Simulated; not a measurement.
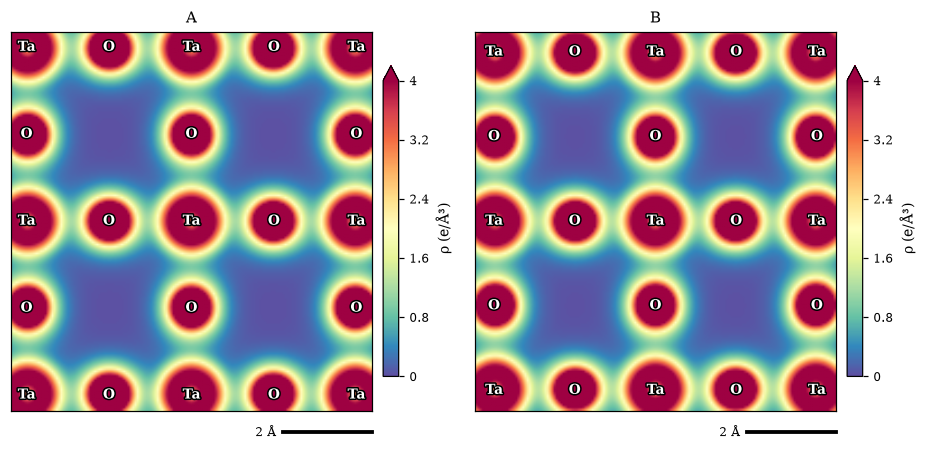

Ta₂O₅. The valence pseudo-density of two cells that differ in size and shape, on the (001) plane of each (indices in the axes of the calculation cell), at one length scale and on one colour scale: A has 13.8 Å³ an atom and B 12.2.

Space group Pmmm.

These are results of an electronic-structure code, DFT PBEsol, scalar-relativistic, plane waves, PAW, not measurements.

> What does the compression do to the bonding and the properties?

From the larger cell to the smaller, Ta–O goes from 1.85 to 1.81 Å, and the density at its midpoint from 1.3 to 1.4 e/Å³; the pressure goes from −11 to 15 GPa; the Kohn–Sham gap goes from 0.30 eV to 0.38 eV.

Timing: of two timed runs behind this (PBEsol fixed-volume relaxation), the shorter needed 64 s of wall time and the longer 71 s, on 2 threads of Intel Xeon Platinum 8259CL (Skylake/Cascade Lake). Shared hosts; development build.
